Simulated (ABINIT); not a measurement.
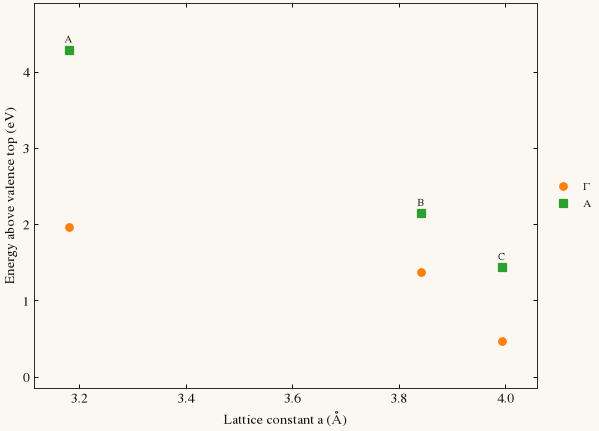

Lowest conduction level at each named k point, counted from the valence-band top at Γ, for three wurtzite crystals against the lattice constant, each in its database cell. All by ABINIT with PBE, without spin-orbit coupling, no moments; potentials: JTH PAW PBE v2.0.

Question: Which letter is which compound? They are GaN, GaAs and GaP.

Answer: A is GaN; B is GaP; C is GaAs.

Question: How does the value at Γ change from N to As?

Answer: GaN 1.96, GaP 1.37 and GaAs 0.46 eV: it falls at each step to the heavier element.

Question: With the valence top at Γ, which of these have their lowest conduction level there too?

Answer: GaN, GaP and GaAs (direct among these points).

| compound | a (Å) | k mesh | Γ (eV) | A (eV) |
| --- | --- | --- | --- | --- |
| GaN | 3.180 | 13×13×6 | 1.96 | 4.29 |
| GaP | 3.842 | 8×8×4 | 1.37 | 2.14 |
| GaAs | 3.994 | 8×8×4 | 0.46 | 1.43 |

LDA, GGA and most meta-GGA functionals understate gaps. The usual form of GaP is zincblende. GaAs: spin-orbit coupling is left out, which matters for As. The usual form of GaAs is zincblende. The cells are as the databases list them, so they lie at different pressures for this functional.

Time and hardware: 3 timed runs behind this (PBE single point; inputs of 4 atoms) took 53 s to 2.2 min of wall time each, on one thread of Arm Neoverse V1 or Intel Xeon 6975P-C (Granite Rapids). Launch command: `abinit run.abi > log 2>&1`. The hosts were shared with other jobs, which can slow a run.
